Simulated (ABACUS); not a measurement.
# A series of single points on FeO

System: FeO (Fm-3m, 2 atoms in the cell).
Method: Kohn-Sham DFT of a periodic cell, PBE, PseudoDojo NC SR 0.5 PBE stringent, spin-polarised (ABACUS 3.10.1).

The 7 runs differ only in the geometry, by an even scaling of the cell at fixed fractional positions. The structure derives from an entry of the Crystallography Open Database.

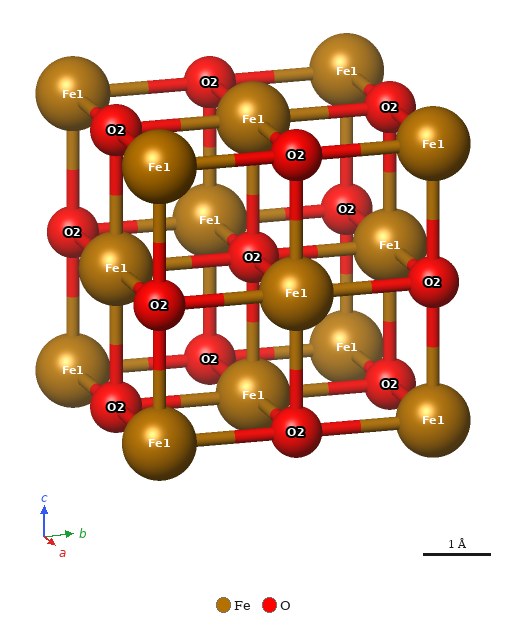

Figure 1. The structure of run 4 (ball-and-stick view of the cell 4 times as large as that of the calculation, set on its symmetry axes, seen slightly off an axis; atoms are numbered from 1 in the order of the input).

**Input file of run 4**
```
INPUT_PARAMETERS
suffix              FeO
calculation         scf
basis_type          pw
pseudo_dir          ./
symmetry            1
dft_functional      pbe
ecutwfc             119
pseudo_rcut         10
nspin               2
nbands              17
ks_solver           dav
smearing_method     fd
smearing_sigma      0.00367493
scf_thr             1e-08
scf_nmax            100
mixing_type         broyden
mixing_beta         0.4
cal_force           1
cal_stress          1
kpar                4
```

**File STRU of run 4**
```
ATOMIC_SPECIES
Fe 55.8450 Fe.upf
O 15.9990 O.upf

LATTICE_CONSTANT
5.7602554485

LATTICE_VECTORS
0.0000000000 0.7071067812 0.7071067812
0.7071067812 0.0000000000 0.7071067812
0.7071067812 0.7071067812 0.0000000000

ATOMIC_POSITIONS
Cartesian

Fe
0.0
1
0.0000000000 0.0000000000 0.0000000000 1 1 1 mag 3

O
0.0
1
0.7071067812 0.7071067812 0.7071067812 1 1 1 mag 0
```

**File KPT of run 4**
```
K_POINTS
0
Gamma
9 9 9 0 0 0
```

Command:
```bash
OMP_NUM_THREADS=1 mpirun -np 4 abacus > log
```

Lattice vectors (Å) and fractional positions of run 4:
```
   0.000000    2.155400    2.155400
   2.155400    0.000000    2.155400
   2.155400    2.155400    0.000000
Fe  0.000000  0.000000  0.000000
O   0.500000  0.500000  0.500000
```

Run 3 differs from it as follows:
```diff
-5.7602554485
+5.7215948511
```

**Results, with one run withheld**

| run | volume per atom (Å³) | free energy per atom, from the lowest run given (meV) | pressure (GPa) |
| --- | --- | --- | --- |
| 1 | 9.413 | 19.53 | 12.00 |
| 2 | 9.613 | 7.54 | 7.19 |
| 3 | 9.813 | ? | ? |
| 4 | 10.013 | 0.00 | −0.92 |
| 5 | 10.214 | 3.29 | −4.35 |
| 6 | 10.414 | 10.65 | −7.43 |
| 7 | 10.614 | 21.66 | −10.19 |

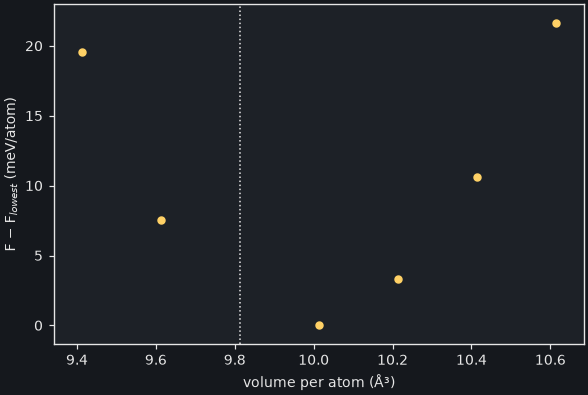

Figure 2. Free energy per atom of the runs given; the dotted line marks run 3.

Fit the runs given and predict run 3.

A cubic polynomial in V^(−2/3) (the Birch–Murnaghan form), fitted to the 6 runs given, misses them by at most 0.02 meV per atom. With x = V^(−2/3) − 0.21499 Å⁻², it reads F = 0.10713 − 532.04 x + 2.776e+05 x² + 3.2859e+05 x³ (meV per atom). At run 3 it gives 1.24 meV per atom, and the run itself gives 1.23. The slope of the fit gives a pressure −dF/dV of 2.96 GPa there, and the run prints 2.90 GPa. The two needn't agree exactly: the fit is approximate, and the printed stress is taken on a finite basis. The fit has its minimum at 9.965 Å³ per atom, where V d²F/dV² gives 186 GPa: the bulk modulus at this level, since symmetry fixes the shape and the positions.

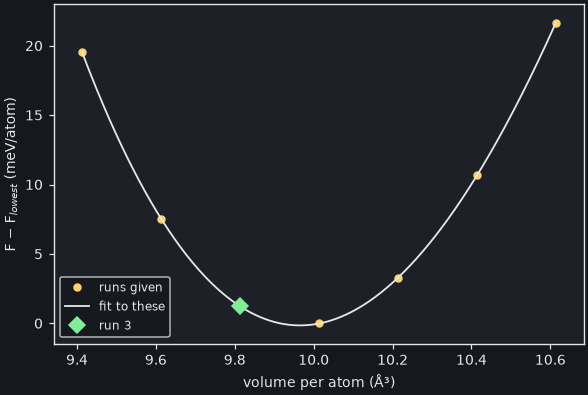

Figure 3. The fit and the withheld run.

**Some lines of the output (run 3)**
```
[...]
 E_Fermi        1.0883653160         14.8079698026
 E_Fermi        1.0866558447         14.7847112526
 E_Fermi        1.1041127122         15.0222241199
 E_Fermi        1.0978263437         14.9366936888
 E_Fermi        1.0981391726         14.9409499444
 E_Fermi        1.0990897422         14.9538831076
 E_Fermi        1.0996162030         14.9610459736
 E_Fermi        1.0995150163         14.9596692585
 E_KS(sigma->0) -286.4078566278      -3896.7788021054
 E_Fermi        1.0994813282         14.9592109077
 final etot is -3896.7837856 eV
 EFERMI = 14.959210908 eV
 TOTAL-PRESSURE: 28.991578 KBAR
 !FINAL_ETOT_IS -3896.7837856149171785 eV
```

Run times: 7 timed runs behind this (PBE equation of state; inputs of 2 atoms) needed 14 to 28 s of wall time each (median 20 s), on 4 MPI ranks of Intel Xeon Platinum 8488C (Sapphire Rapids). The hosts were shared with other jobs.
